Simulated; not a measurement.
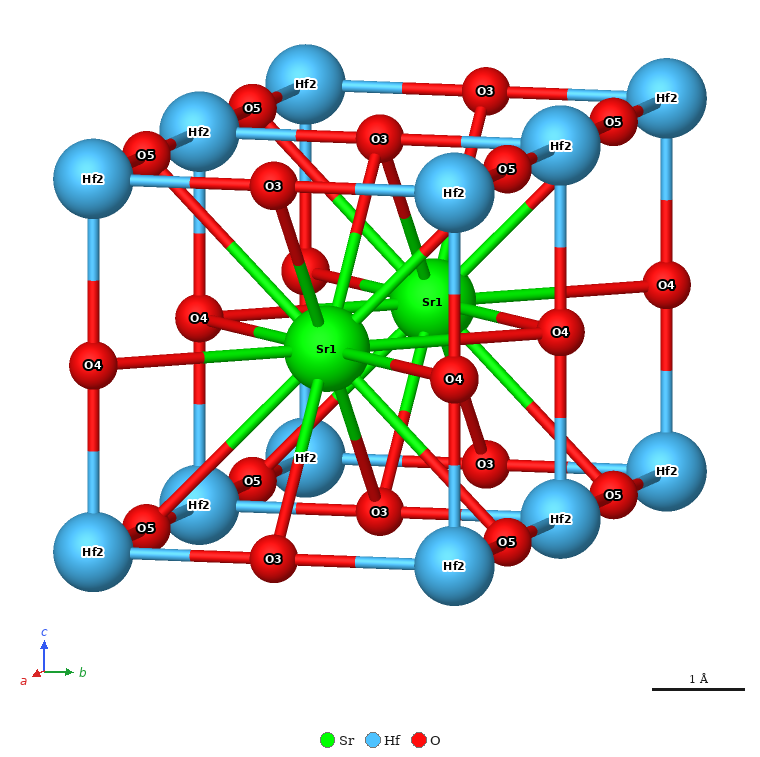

Figure 1. The input geometry (ball-and-stick view of the cell of the calculation, repeated 2 × 1 × 1, seen slightly off an axis; atoms are numbered from 1 in the order of the input). An atom can appear more than once, as a periodic image.

Run report: SrHfO$_{3}$, band-structure calculation

SrHfO$_{3}$ (Pm-3m, 5 atoms in the cell), computed with DFT, PBE with spin-orbit coupling, plane waves, PAW.

The structure derives from a Materials Project entry. The geometry comes from this level: r2SCAN. Figures and captions count atoms from 1; the log counts them from 0 in places.

The program's output
```
scf.n_extra_bands = 10 over 54 filled bands (N_el = 54.0): the run solves 64 bands
Engine: dft, x86_64-unknown-linux-gnu
Pseudopotentials: kind: paw_fr
Pseudopotential: Sr, paw_fr, valence charge 10, recommended cutoff 420 eV (normal), Sr.paw#standard-fr
Pseudopotential: Hf, paw_fr, valence charge 26, recommended cutoff 420 eV (normal), Hf.paw#standard-fr
Pseudopotential: O, paw_fr, valence charge 6, recommended cutoff 420 eV (normal), O.paw#standard-fr
Functional definition: PBE
  parameter kappa = 0.804
  parameter beta = 0.06672455060314922
  exchange = pbe_x(kappa = kappa, mu = beta*pi^2/3)
  correlation = pbe_c(beta = beta)
non-collinear run that drives no moment, with spin-orbit: no starting moment large enough to seed its density (crystal.atoms[].spin), no starting occupations that ask for one, no magnetisation constraint and no magnetic field, so the semilocal B_xc is pinned to zero
Crystal: 5 atoms, lattice volume = 69.836 Å³
Basis set: ecut = 420 eV, 1357 PW (Γ), exchange–correlation on 60×60×60 points (8 copies of the dense FFT grid, shifted against one another)
Bands: 64, of which v1, the nominal top of the filled ones, is band 54 counted from 1 (53 counted from 0)
Symmetry: 48 space group operations + 48 with time reversal
Magnetic group: BNS 221.93 (UNI 1595), of the structure as read, at distance tolerance 4.1e-5 Å
k-points: 20 of 216
Projection manifold: j_resolved (fully-relativistic pseudo-atomic orbitals)
Non-local potential: Sr, projectors of the file, l = 0: 3, l = 1: 4, l = 2: 4
Non-local potential: Hf, projectors of the file, l = 0: 3, l = 1: 4, l = 2: 4, l = 3: 6
Non-local potential: O, projectors of the file, l = 0: 2, l = 1: 4, l = 2: 2
PAW form: soft (Blöchl's): semilocal exchange-correlation on the pseudo side does not see the compensation charge
PAW one-centre angular grid: Sr, 110 points (default); XC on 64 Gauss nodes
PAW one-centre angular grid: Hf, 590 points (default); XC on 64 Gauss nodes
PAW one-centre angular grid: O, 110 points (default); XC on 64 Gauss nodes
Initial density: superposition of atomic densities (chi_scale 0.1, normalization cell, long waves kept (reshape's long-wave potential 0.00 eV rms))
Initial wavefunctions: pseudopotential atomic-orbital guess
Functional: x = pbe(κ = 0.804, μ = 0.2195149727645171), c = pbe(β = 0.06672455060314922)
SCF iter   1: F=—  HF=-20997.188443 eV  |F-HF|=—  |Δ(HF+E_count)|=         —  Δρ=8.09e-2  dr2=4.04e0  dr2_m=0.00e0 (ungated)  ethr=3.10e-3  |M|=0.00e0 ∫|m|=0.00e0 μB  |m|>n=0.0e0 m-floor=0.0e0 τ_xc=0.0e0  β_m=0.30  ⟨swp⟩=5.8  Hψ=2620  notcnv=0  defer=98
preconditioner: auto → Resta (q_TF=auto, 2.614 Å⁻¹)  ε∞=4.4  [insulator: Δε(μ)=2.214 eV  Ē_g=16.759 eV  n_scr=18 (ndim 8)  ℏωp=30.8 eV  f_vac=0.000  ε∞_Penn≈4.4]
spin=Noncollinear: Resta preconditioning applied to the charge; magnetization (m_x, m_y, m_z) channels mix plain (no charge-response kernel on spin).
SCF iter   2: F=—  HF=-20996.416656 eV  |F-HF|=—  |Δ(HF+E_count)|=   7.72e-1  Δρ=4.38e-2  dr2=1.20e0  dr2_m=0.00e0 (ungated)  ethr=3.10e-3  |M|=0.00e0 ∫|m|=0.00e0 μB  |m|>n=0.0e0 m-floor=0.0e0 τ_xc=0.0e0  β_m=0.43  ⟨swp⟩=3.5  Hψ=1199  notcnv=0  defer=100
SCF iter   3: F=—  HF=-20996.164888 eV  |F-HF|=—  |Δ(HF+E_count)|=   2.52e-1  Δρ=1.98e-2  dr2=2.51e-1  dr2_m=0.00e0 (ungated)  ethr=2.23e-3  |M|=0.00e0 ∫|m|=0.00e0 μB  |m|>n=0.0e0 m-floor=0.0e0 τ_xc=0.0e0  β_m=0.55  ⟨swp⟩=3.8  Hψ=1050  notcnv=0  defer=106
SCF iter   4: F=—  HF=-20996.149061 eV  |F-HF|=—  |Δ(HF+E_count)|=   1.58e-2  Δρ=5.78e-3  dr2=1.32e-2  dr2_m=0.00e0 (ungated)  ethr=4.65e-4  |M|=0.00e0 ∫|m|=0.00e0 μB  |m|>n=0.0e0 m-floor=0.0e0 τ_xc=0.0e0  β_m=0.74  ⟨swp⟩=3.9  Hψ=1369  notcnv=0  defer=112
SCF iter   5: F=—  HF=-20996.162534 eV  |F-HF|=—  |Δ(HF+E_count)|=   1.35e-2  Δρ=2.04e-3  dr2=3.00e-3  dr2_m=0.00e0 (ungated)  ethr=2.45e-5  |M|=0.00e0 ∫|m|=0.00e0 μB  |m|>n=0.0e0 m-floor=0.0e0 τ_xc=0.0e0  β_m=0.66  ⟨swp⟩=3.0  Hψ=1021  notcnv=0  defer=118
SCF iter   6: F=—  HF=-20996.161647 eV  |F-HF|=—  |Δ(HF+E_count)|=   8.87e-4  Δρ=3.80e-4  dr2=9.40e-5  dr2_m=0.00e0 (ungated)  ethr=5.56e-6  |M|=0.00e0 ∫|m|=0.00e0 μB  |m|>n=0.0e0 m-floor=0.0e0 τ_xc=0.0e0  β_m=0.83  ⟨swp⟩=3.2  Hψ=1221  notcnv=0  defer=120
SCF iter   7: F=—  HF=-20996.161907 eV  |F-HF|=—  |Δ(HF+E_count)|=   2.60e-4  Δρ=1.77e-4  dr2=2.21e-5  dr2_m=0.00e0 (ungated)  ethr=1.74e-7  |M|=0.00e0 ∫|m|=0.00e0 μB  |m|>n=0.0e0 m-floor=0.0e0 τ_xc=0.0e0  β_m=0.91  ⟨swp⟩=2.0  Hψ=1179  notcnv=0  defer=118
SCF iter   8: F=—  HF=-20996.161948 eV  |F-HF|=—  |Δ(HF+E_count)|=   4.16e-5  Δρ=3.77e-5  dr2=1.35e-6  dr2_m=0.00e0 (ungated)  ethr=4.10e-8  |M|=0.00e0 ∫|m|=0.00e0 μB  |m|>n=0.0e0 m-floor=0.0e0 τ_xc=0.0e0  β_m=0.96  ⟨swp⟩=2.0  Hψ=1136  notcnv=0  defer=118
SCF iter   9: F=—  HF=-20996.161950 eV  |F-HF|=—  |Δ(HF+E_count)|=   1.49e-6  Δρ=1.21e-5  dr2=9.62e-8  dr2_m=0.00e0 (ungated)  ethr=1.85e-10  |M|=0.00e0 ∫|m|=0.00e0 μB  |m|>n=0.0e0 m-floor=0.0e0 τ_xc=0.0e0  β_m=0.98  ⟨swp⟩=15.2  Hψ=4332  notcnv=0
SCF iter  10: F=-20996.161950 eV  HF=-20996.161950 eV  |F-HF|=6.44e-10  |Δ(HF+E_count)|=   5.85e-8  Δρ=1.84e-6  dr2=1.98e-9  dr2_m=0.00e0 (ungated)  ethr=1.78e-10  |M|=0.00e0 ∫|m|=0.00e0 μB  |m|>n=0.0e0 m-floor=0.0e0 τ_xc=0.0e0  ⟨swp⟩=4.8  Hψ=2233  notcnv=0
SCF 1 converged in 10 iterations: F = -20996.161950 eV  dr2 = 1.98e-9
  greatest PAW one-centre occupation: 0.999 electrons in one spin orbital (limit 2), on the Hf atom at site 1 (counted from 0), in its partial waves of l = 0
```

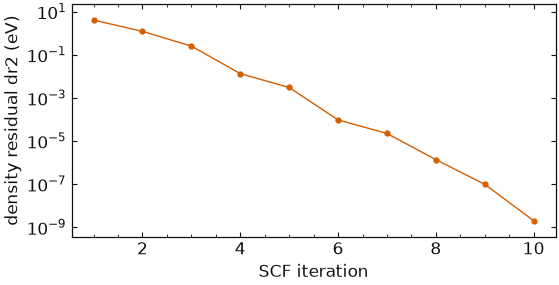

Figure 2. Convergence of the self-consistent field: density residual dr2 against the SCF iteration. The residual falls at every step.

```
NSCF: frozen V_eff on 4 k-points
SCF converged after 10 iterations
Magnetization: |M| = 0.0000 μB,  M = (+0.0000, +0.0000, +0.0000) μB
Absolute magnetization: 0.0000 μB (∫|m|)
  site 0: m = (+0.0000, +0.0000, +0.0000) μB, |m| = 0.0000 μB  (R = 1.20 Å)
  site 1: m = (+0.0000, +0.0000, +0.0000) μB, |m| = 0.0000 μB  (R = 0.85 Å)
  site 2: m = (+0.0000, +0.0000, +0.0000) μB, |m| = 0.0000 μB  (R = 0.85 Å)
  site 3: m = (+0.0000, +0.0000, +0.0000) μB, |m| = 0.0000 μB  (R = 0.85 Å)
  site 4: m = (+0.0000, +0.0000, +0.0000) μB, |m| = 0.0000 μB  (R = 0.85 Å)
Free energy (F): -20996.161950 eV
Harris-Foulkes:  -20996.161950 eV  (|F-HF|=6.44e-10)
Internal energy: -20996.161950 eV  (E = F + TS)
E sigma→0 (E₀):  -20996.161950 eV
Fermi energy:    10.952365 eV
--- Per-component energies (eV) ---
  E_band       = -122.550154
  E_kinetic    = 1195.440414
  E_local      = -8264.395871  (includes V_loc(G=0)·N_el)
  E_nonlocal   = -897.929981
  E_hartree    = 3641.992586
  E_xc         = -696.861810
  E_vxc        = -713.840360  (∫ρ·V_xc dr)
  E_paw        = -10116.554444  (= ΣΔE_a)
  E_vpaw       = 1274.183994  (= ΣTr[D̂ρ^β])
  E_aug_tail   = 0.007479  (compensation charges beyond the density's cutoff)
  E_ewald      = -5857.860324
  E_smearing   = -0.000000  (= −TS)
  E_closure    = 0.000000  (closes the sum)
  Σ components = -20996.161950   (vs F -20996.161950, Δ=0.00e0)
--- Forces (eV/Å), atoms counted from 1 ---
  atom   1  Sr    -0.00000000    -0.00000000     0.00000000
  atom   2  Hf     0.00000000    -0.00000000    -0.00000000
  atom   3  O     -0.00000000    -0.00000000     0.00000000
  atom   4  O     -0.00000000    -0.00000000     0.00000000
  atom   5  O      0.00000000     0.00000000    -0.00000000
  max |Σ_I F_I| component: 1.62e-29 eV/Å
--- Stress (GPa, compression-positive) ---
        3.744310       0.000000      -0.000000
        0.000000       3.744310       0.000000
       -0.000000       0.000000       3.744310
  P = ⅓ Tr σ = 3.7443 GPa (37.443 kbar)
--- Band table (eV; the first three rows and the last of 20) ---
  k-point 0: bands = ["-48.5645", "-48.5645", "-23.0053", "-23.0053", "-22.3641", "-22.3641", "-15.4228", "-15.4228", "-15.4228", "-15.4228", "-5.9846", "-5.9846", "-5.3118", "-5.3118", "-5.3118", "-5.3118", "-5.1129", "-5.1129", "-3.9600", "-3.9600", "-3.9600", "-3.9600", "0.6527", "0.6527", "0.6527", "0.6527", "0.6741", "0.6741", "2.3474", "2.3474", "2.3845", "2.3845", "2.3845", "2.3845", "2.4087", "2.4087", "8.5163", "8.5163", "9.1399", "9.1399", "9.1399", "9.1399", "9.9875", "9.9875", "9.9875", "9.9875", "9.9995", "9.9995", "10.5956", "10.5956", "10.8563", "10.8563", "10.8563", "10.8563", "14.6870", "14.6870", "14.6870", "14.6870", "14.9364", "14.9364", "15.6131", "15.6131", "16.0054", "16.0054"]
  k-point 1: bands = ["-48.5644", "-48.5644", "-23.0102", "-23.0102", "-22.3610", "-22.3610", "-15.4640", "-15.4640", "-15.4209", "-15.4209", "-6.0115", "-6.0115", "-5.3057", "-5.3057", "-5.2298", "-5.2298", "-5.0015", "-5.0015", "-3.9553", "-3.9553", "-3.8806", "-3.8806", "0.6525", "0.6525", "0.6628", "0.6628", "0.6747", "0.6747", "2.3545", "2.3545", "2.3866", "2.3866", "2.3913", "2.3913", "2.4094", "2.4094", "8.3485", "8.3485", "8.9244", "8.9244", "9.0814", "9.0814", "9.7163", "9.7163", "9.7384", "9.7384", "9.8114", "9.8114", "9.9621", "9.9621", "10.5948", "10.5948", "10.7857", "10.7857", "14.8645", "14.8645", "15.3259", "15.3259", "15.5137", "15.5137", "16.1736", "16.1736", "16.3946", "16.3946"]
  k-point 2: bands = ["-48.5640", "-48.5640", "-23.0199", "-23.0199", "-22.3549", "-22.3549", "-15.5435", "-15.5435", "-15.4171", "-15.4171", "-6.1558", "-6.1558", "-5.2935", "-5.2935", "-4.9599", "-4.9599", "-4.7536", "-4.7536", "-3.9459", "-3.9459", "-3.7299", "-3.7299", "0.6521", "0.6521", "0.6759", "0.6759", "0.6885", "0.6885", "2.3631", "2.3631", "2.3898", "2.3898", "2.4120", "2.4120", "2.4216", "2.4216", "7.4883", "7.4883", "8.7153", "8.7153", "8.9708", "8.9708", "9.0566", "9.0566", "9.2084", "9.2084", "9.2875", "9.2875", "9.4926", "9.4926", "10.4768", "10.4768", "10.7102", "10.7102", "15.1542", "15.1542", "16.6426", "16.6426", "16.8345", "16.8345", "17.0252", "17.0252", "17.1922", "17.1922"]
  k-point 19: bands = ["-48.5625", "-48.5625", "-23.0543", "-23.0543", "-22.3365", "-22.3365", "-15.6517", "-15.6517", "-15.6517", "-15.6517", "-5.2416", "-5.2416", "-4.8534", "-4.8534", "-4.3101", "-4.3101", "-4.3101", "-4.3101", "-4.1245", "-4.1245", "-4.1245", "-4.1245", "0.6826", "0.6826", "0.7437", "0.7437", "0.7437", "0.7437", "2.4184", "2.4184", "2.4562", "2.4562", "2.4562", "2.4562", "2.4980", "2.4980", "6.5261", "6.5261", "7.0795", "7.0795", "7.0795", "7.0795", "7.4654", "7.4654", "7.5080", "7.5080", "7.5080", "7.5080", "10.9344", "10.9344", "10.9524", "10.9524", "10.9524", "10.9524", "17.1345", "17.1345", "17.1960", "17.1960", "17.1960", "17.1960", "19.0651", "19.0651", "19.0651", "19.0651"]
```

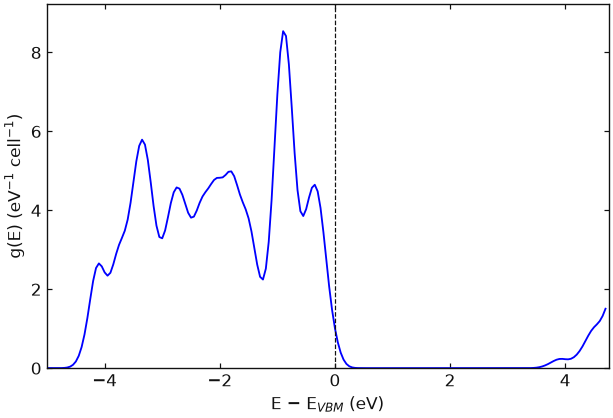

Figure 3. Density of states (the curve is built from the levels of the k mesh with Gaussians 0.3 eV wide, which also blur the band edges), with energies from the valence-band top. There is a gap of 3.73 eV on the k-point mesh. Small ripples come from the finite k-point mesh.

This output came from the following input.

Input
```yaml
crystal:
  lattice:
    - [4.1180609143, 0.0, 0.0]
    - [0.0, 4.1180609143, 0.0]
    - [0.0, 0.0, 4.1180609143]
  atoms:
    - { symbol: Sr, position: [0.5, 0.5, 0.5] }
    - { symbol: Hf, position: [0.0, 0.0, 0.0] }
    - { symbol: O, position: [0.0, 0.5, 0.0] }
    - { symbol: O, position: [0.0, 0.0, 0.5] }
    - { symbol: O, position: [0.5, 0.0, 0.0] }
kpoints:
  mp_grid: { grid: [6, 6, 6] }
  band_path:
    path: [[0.0, 0.0, 0.0], [0.0, 0.5, 0.0], [0.5, 0.5, 0.0], [0.5, 0.5, 0.5]]
    npoints: 1
hamiltonian:
  xc: pbe
scf:
  occupations: { method: fixed }
  n_extra_bands: 10
magnetization:
  noncollinear: true
  spin_orbit: true
output:
  forces: true
  stress: true
  eigenvalues: true
```

Launch command:
```bash
dft run input.yaml --threads 4 --pin off --max-ram 6451MiB --backend cpu --events-out ev --progress --plain --runs-dir out
```

Results in brief

```json
{"quantity": "outcome", "value": "converged"}
{"quantity": "space group (tolerance 0.01 Å)", "value": "Pm-3m (221)"}
{"quantity": "electrons treated", "value": "54"}
{"quantity": "free energy", "value": "−20996.1619 eV"}
{"quantity": "Fermi energy", "value": "10.952 eV"}
{"quantity": "gap on the k-point mesh", "value": "3.73 eV"}
{"quantity": "net moment of the cell", "value": "0.00 μB"}
{"quantity": "integrated absolute moment", "value": "0.00 μB"}
{"quantity": "pressure", "value": "3.74 GPa"}
{"quantity": "largest force (length of the vector)", "value": "under 0.001 eV/Å"}
{"quantity": "hardware", "value": "4 threads of AMD EPYC (Zen 5), 32 GiB of memory available, shared host"}
{"quantity": "wall time", "value": "2.8 s (CPU time 9.9 s)"}
{"quantity": "peak memory", "value": "0.78 GiB"}
```
